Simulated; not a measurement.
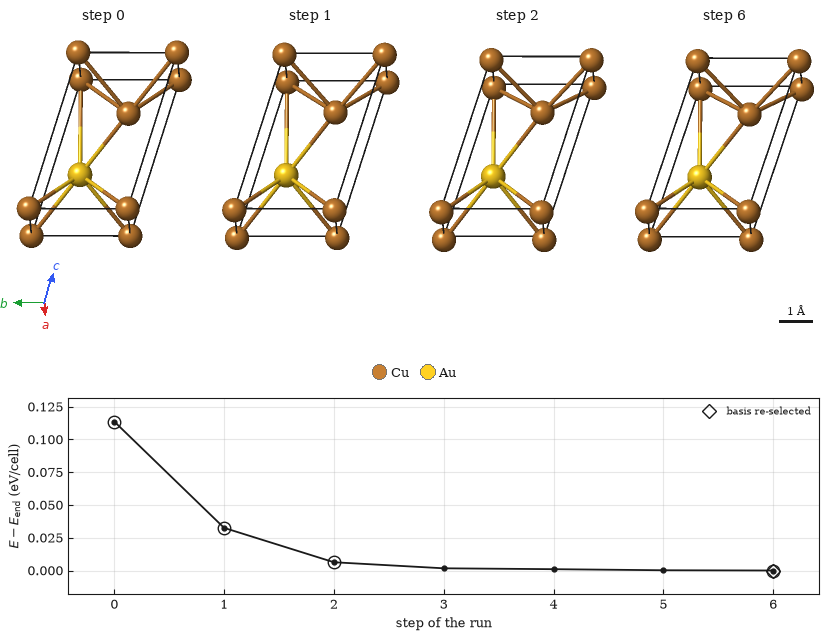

Frames of a relaxation of crystalline Cu2Au (set up in I4/mmm), marked on the history of the run. A ball-and-stick model of the cell of the calculation, seen from a free direction.

Case: 2 of 3 Au sites taken by Cu, cell and atoms relaxed.

All numbers below come from an electronic-structure code, DFT PBE, scalar-relativistic, plane waves, PAW. Set-up: plane-wave cutoff 420 eV; k-point mesh 14 × 14 × 14; occupations gaussian; smearing width 0.1 eV; no spin polarisation; cell and atoms relaxed; force threshold 0.015 eV/Å; at most 60 steps.

What happens along the run?

After 5 accepted moves (6 points after the start) the energy has fallen by 0.114 eV per cell of the calculation. Largest force component: 0.9 eV/Å at the start, 0.0011 eV/Å at the end. The pressure goes from 3.65 to 0.01 GPa. The SCF was repeated once at an unchanged geometry on a basis and grid sized afresh for the cell, which shifted the energy by 0.2 meV per cell of the calculation at most. The largest moves relative to the cell, 0.099 Å, are those of Cu atoms. Au stays in place. Cell: a = b 3.024 → 3.110 Å (+2.9 %), c 5.015 → 4.872 Å (−2.9 %), α 107.5° → 108.6°, β 107.5° → 108.6°. Volume +1.4 %. Near-neighbour distances that change, for instance: Au–Cu 3.024 → 2.799 Å, Cu–Cu 2.619 → 2.530 Å, Au–Au 3.024 → 3.110 Å, Au–Cu 2.619 → 2.689 Å. The space group stays I4/mmm (No. 139). Energy changes below include the shifts from bases selected anew. From step 0 to 1: Cu atoms move most (0.05 Å), volume +2.5 %, energy −81.1 meV per cell of the calculation. From step 1 to 2: Cu atoms move most (0.07 Å), volume −2.5 %, energy −26.2 meV per cell of the calculation. From step 2 to 6: Cu atoms move most (0.02 Å), volume +1.4 %, energy −6.3 meV per cell of the calculation.

```tsv
step	E − E(0), meV/atom	largest force component, eV/Å	pressure, GPa	volume, Å³/atom	note
0	0.00	0.8992	3.65	13.827	
1	-27.04	0.4007	-1.25	14.176	
2	-35.78	0.1139	1.81	13.826	
3	-37.32	0.0003	-0.04	14.008	
4	-37.54	0.0116	-0.16	14.025	
5	-37.81	0.0008	0.02	14.018	
6	-37.88	0.0011	0.01	14.018	same geometry, new basis
```

Run time: the PBE cell relaxation behind this (3 atoms in its input) took 2.6 min of wall time on one thread of AMD EPYC 7R43 (Zen 3), with a peak memory of 0.61 GiB. Launch command: `dft run input.yaml --threads 1 --pin off --max-ram 2560MiB --backend cpu --events-out ev --progress --plain --runs-dir out`. The host was shared, so the time is rough. The program was a development build.
